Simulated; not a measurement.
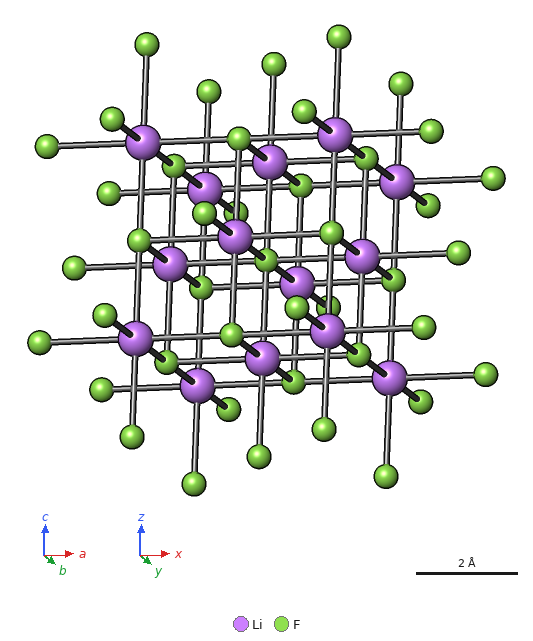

Solid LiF (Fm-3m): the cell is strained equally along x and y and separately along z, with the atoms kept at their fractional coordinates. x, y and z are the Cartesian axes of the input. The picture shows the reference cell. A ball-and-stick model of the conventional cell (4 times the calculation's cell), seen along the b axis, with a slight tilt. Lengths and directions refer to the drawn axes.

These are results of an electronic-structure code, DFT PBE, scalar-relativistic, plane waves, PAW, not measurements. Settings: plane-wave cutoff 420 eV; k-point mesh 10 × 10 × 10; occupations gaussian; smearing width 0.05 eV; no spin polarisation. Energies (free energies at the smearing named) are counted from the cell as listed in its source, which wasn't relaxed.

```
Li F
1.0
     0.00000    2.01400    2.01400
     2.01400    0.00000    2.01400
     2.01400    2.01400    0.00000
Li F
1 1
Cartesian
  0.0000 0.0000 0.0000
  2.0140 2.0140 2.0140
```

Q: Predict the energy profile on a grid with rows −0.080, −0.040, 0.000, 0.040, 0.080 and columns −0.080, −0.040, 0.000, 0.040, 0.080 (strain along x and y; strain along z).

A: Rows: strain along x and y; columns: strain along z; values in meV/atom.

```csv
,−0.080,−0.040,0.000,0.040,0.080
−0.080,167.8,121.8,94.3,79.0,71.8
−0.040,80.4,44.0,25.2,17.6,17.2
0.000,37.5,10.4,0.0,0.1,6.5
0.040,24.0,5.9,3.7,11.2,24.4
0.080,29.8,20.2,25.9,40.7,60.4
```

In pairs of (strain along x and y; strain along z): the lowest computed point lies at (0.000, 0.000) (0.0 meV/atom), the highest at (−0.080, −0.080) (167.8 meV/atom). The valley is tilted: raising the in-plane strain is made harder by raising the strain along z. Over the ranges scanned the energy rises more along the first axis, the in-plane strain. The pressure runs from −8.9 GPa at (0.080, 0.080) to 33.7 GPa at (−0.080, −0.080).

Time and hardware: 25 of the runs behind this (PBE single point; inputs of 2 atoms) took 0.68 to 1.6 s of wall time each (median 1.2 s), on one thread of Arm Neoverse V1. Launch command: `dft run input.yaml --threads 1 --pin off --max-ram 2560MiB --backend cpu --events-out ev --progress --plain --runs-dir out`. The hosts were shared with other jobs. The program was a development build.
